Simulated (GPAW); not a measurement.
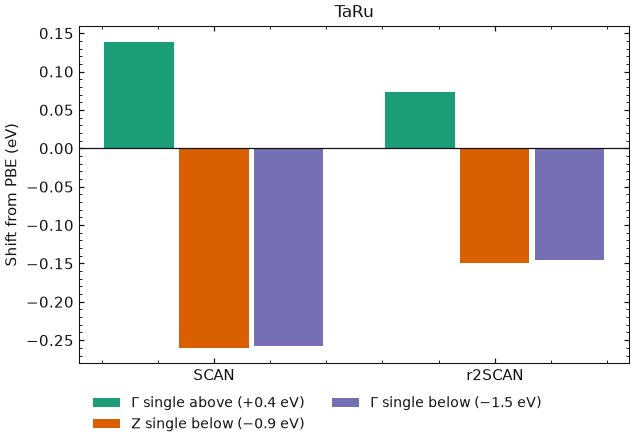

Levels near the Fermi level of TaRu, space group P4/mmm (No. 123), 2 atoms in the cell (a = 3.053 Å, c = 3.389 Å (tetragonal axes)), a metal, by three methods on one cell, as shifts from PBE. Each level is counted from the Fermi level of its run and named by k point, degeneracy (spin aside) and side; the legend gives its PBE energy.

### Which method departs most from PBE, and how?

SCAN: it moves Γ single above by +0.14 eV, Z single below by −0.26 eV and Γ single below by −0.26 eV.

```
method  Γ single above (eV)  Z single below (eV)  Γ single below (eV)
   PBE                 0.40                −0.87                −1.53
  SCAN                 0.54                −1.13                −1.79
r2SCAN                 0.48                −1.02                −1.68
```

Settings. PBE: GPAW PAW data sets (gpaw-data 1.2.1), 9×9×8 k mesh, 600 eV cutoff, Fermi-Dirac smearing of 0.05 eV (GPAW). SCAN: GPAW PAW data sets (gpaw-data 1.2.1), 9×9×8 k mesh, 600 eV cutoff, Fermi-Dirac smearing of 0.05 eV (GPAW). r2SCAN: GPAW PAW data sets (gpaw-data 1.2.1), 9×9×8 k mesh, 600 eV cutoff, Fermi-Dirac smearing of 0.05 eV (GPAW 26.7.0). No run carries moments or holds spin-orbit coupling.

Spin-orbit coupling is left out, which matters for Ta. SCAN and r2SCAN: the PAW data sets were made with another functional. The Fermi levels are those of this mesh and smearing.

Wall time of the runs with 2 atoms in the input: PBE single point, 23 s; r2SCAN single point, 61 s; SCAN single point, 69 s. They ran on one thread of Intel Xeon 6975P-C (Granite Rapids). The times give a sense of scale, and aren't a controlled comparison. The hosts were shared with other jobs.
